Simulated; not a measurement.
```
CELL_PARAMETERS angstrom
0.00000 4.28533 0.00000
-4.28533 0.00000 0.00000
0.00000 0.00000 10.99069
ATOMIC_POSITIONS crystal
Sn 0.00000 0.50000 0.37223
Sn 0.50000 0.00000 0.62777
Se 0.00000 0.50000 0.61604
Se 0.51050 0.00000 0.38396
```

Space group Pm; a structure from a database of computed crystals, not necessarily the ambient phase; changed on purpose from its base cell (one atom moved).

Theory: DFT PBE, scalar-relativistic, plane waves, PAW.

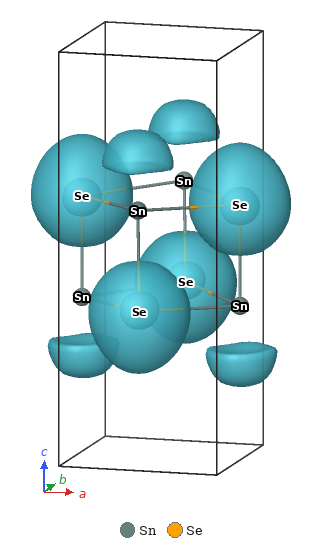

SnSe. Isosurface of the ELF at 0.6 (cyan), seen slightly off an axis. Core shells and regions of very low density are left out. Sticks mark near contacts.

### Identify the bonds, lone pairs and shells in this picture.

The ELF exceeds this value in two lobes on Sn, pointing away from the bonds (lone pairs) and two regions wrapped around Se (the valence shell of each), counted in one cell of 4 atoms. Any copies at cell faces, edges or corners count once. Along the contacts the grid gives the following. Sn–Se (2.68 Å): the ELF is about 0.55 at the midpoint. Sn–Se (3.00 Å): the ELF is about 0.40 at the midpoint and 0.30 at its lowest between the atoms.

### Does the calculation make it a metal, or give it a gap?

It is gapped, with a Kohn–Sham gap of 1.5 eV on the k-point mesh, an upper bound to the gap of this method.

Cost: the PBE single point behind this (4 atoms in its input) needed 70 s (wall time) on one thread (processor not recorded). Command: `dft run input.yaml --threads 1 --pin off --max-ram 1331MiB --backend cpu --events-out ev --progress --plain --runs-dir out`. The program was a development build.
